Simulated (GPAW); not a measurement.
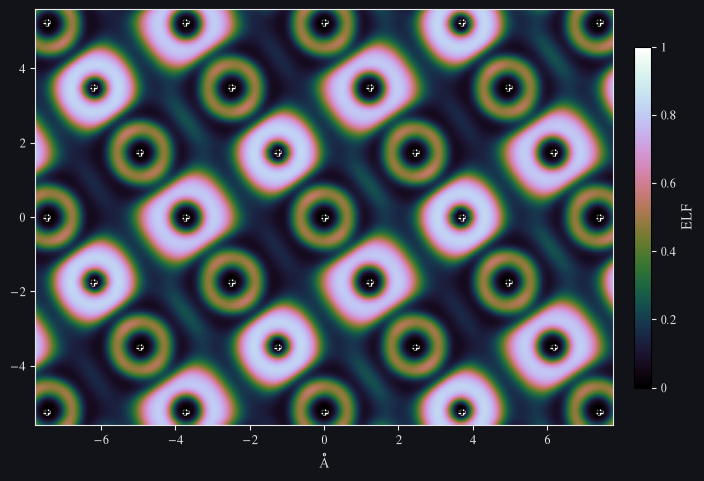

The electron localisation function on a plane through atoms (crosses mark nuclei in the plane).

Method: Kohn-Sham DFT of a periodic cell, PBEsol, PAW data sets made by gpaw-setup for the functional in GPAW 26.7.0.

Candidates:
A. Ti₂CN, a = 3.03 Å, b = 3.03 Å, c = 14.87 Å, α = 90.00°, β = 90.00°, γ = 120.00°. Space group R-3m; a cell that goes back to a database of computed crystals (as listed there, or changed since), not necessarily the ambient phase; computed pressure about −6 GPa in this cell.
B. TiP, a = 3.51 Å, b = 3.51 Å, c = 11.75 Å, α = 90.00°, β = 90.00°, γ = 120.00°. Space group P6₃/mmc; not relaxed (largest force 1.4 eV/Å); computed pressure about −5 GPa in this cell.
C. Ti₆O, a = 5.13 Å, b = 5.13 Å, c = 4.74 Å, α = 90.00°, β = 90.00°, γ = 120.00°. Space group P-31m; not relaxed (largest force 0.5 eV/Å); computed pressure about −5 GPa in this cell.

Question: Which system is this?

Answer: Candidate A: Ti₂CN on the (110) plane of the conventional cell, which holds Ti, N and C. Ti–C (2.14 Å): the ELF peaks at about 0.80 in the valence shell of C, 0.7 Å from its nucleus, and is about 0.30 at the midpoint. Ti–N (2.15 Å): the ELF peaks at about 0.80 in the valence shell of N, 0.6 Å from its nucleus, and is about 0.20 at the midpoint; no localised pair shows between them.

Run times: 3 timed runs behind this (PBEsol single point; inputs of 4 to 8 atoms) took 2.6 to 6.3 min of wall time each, on one thread of Arm Neoverse V2. The hosts were shared with other jobs, which can slow a run.
